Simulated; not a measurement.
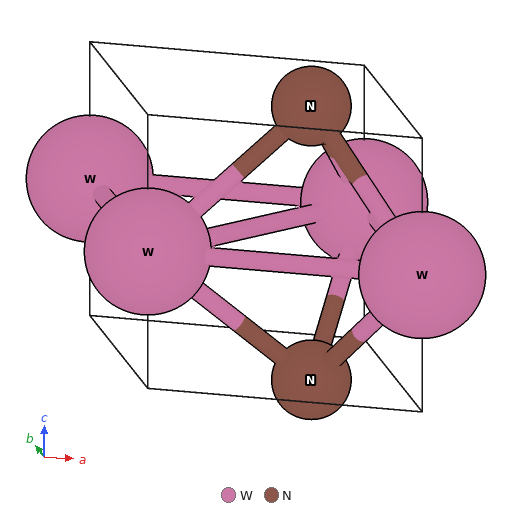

System: WN, space group P-6m2 (No. 187). The picture shows the conventional cell.

The given structure:
```xyz
2
Lattice="2.8900 0.0000 0.0000 -1.4450 2.5028 0.0000 0.0000 0.0000 2.8300" Properties=species:S:1:pos:R:3 pbc="T T T"
W     0.0000    1.6685    1.4150
N     0.0000    0.0000    0.0000
```

Input of one of the runs behind the figure:
```
crystal:
  lattice:
    - [2.8899985204, 0.0, 0.0]
    - [-1.4449992602, 2.5028121356, 0.0]
    - [0.0, 0.0, 2.83]
  atoms:
    - { symbol: W, position: [0.3333333333, 0.6666666667, 0.5] }
    - { symbol: "N", position: [0.0, 0.0, 0.0] }
kpoints:
  mp_grid: { grid: [16, 16, 14] }
  band_path:
    path:
      - [0.0, 0.0, 0.0]
      - [0.5, 0.0, 0.0]
      - [0.3333333333, 0.3333333333, 0.0]
      - [0.0, 0.0, 0.0]
      - [0.0, 0.0, 0.5]
      - [0.5, 0.0, 0.5]
      - [0.3333333333, 0.3333333333, 0.5]
      - [0.0, 0.0, 0.5]
      - [0.5, 0.0, 0.5]
    npoints: 8
scf:
  occupations: { method: fermi_dirac, width: 0.05 }
hamiltonian:
  xc: pbe
  pseudopotentials: { kind: all_electron, lapw: { basis_error: 0.0005 } }
output:
  forces: true
  stress: true
  eigenvalues: true
  fatbands: true
  populations: true
  dos: { projected: true, de: 0.2, e_range: [-14, 8] }
```

Calculation: periodic Kohn-Sham DFT of a crystal at fixed atoms, scaled to the stated factor times the given cell; pressure positive in compression, energy less spherical unpolarised free atoms. Level: PBE.

```csv
setting,value
method,all-electron LAPW
relativity,scalar
k mesh,16×16×14
occupations,Fermi–Dirac
smearing width,0.05 eV
basis error target,0.5 (meV/atom)
nucleus,Gaussian
```

V(given) is 10.23 Å³/atom.

Describe the result: the energy less free atoms and pressure against V/V(given). The V/V(given) takes the values 0.950, 0.975, 1.000, 1.025, 1.050.

A third-order Birch–Murnaghan fit gives V0 = 10.37 Å³/atom, B0 = 372 GPa and B′ = 4.6. The energy less free atoms is −9.9239 eV/atom at V/V(given) 0.950 and −9.9621 eV/atom at 1.050; the lowest computed point is at V/V(given) 1.025 (−9.9753 eV/atom), and no other minimum shows among the points. The pressure falls from 27.8 GPa at V/V(given) 0.950 to −12.2 GPa at 1.050, and changes sign near 1.014.

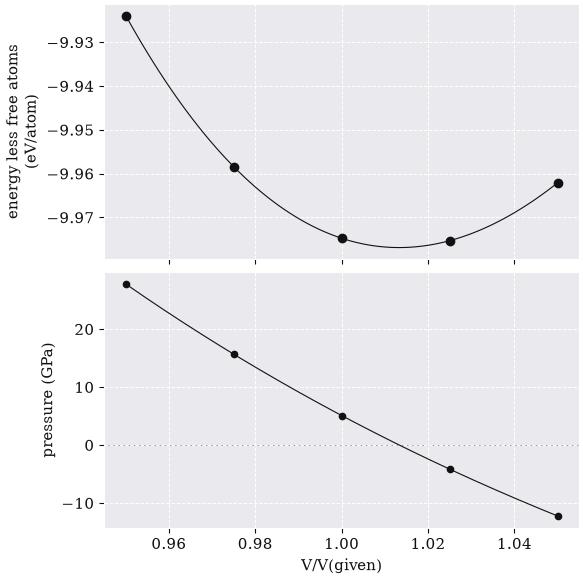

Keep in mind: no spin-orbit coupling on heavy atoms; the atomic fractions, and in a volume scan the shape, are frozen while scaling, which makes layered, chain and framework solids too stiff.

Timing: 5 timed runs behind this (inputs of 2 atoms) needed 1.7 to 2.1 min of wall time each (median 1.8 min), on one thread (processor not recorded). The program was a development build.
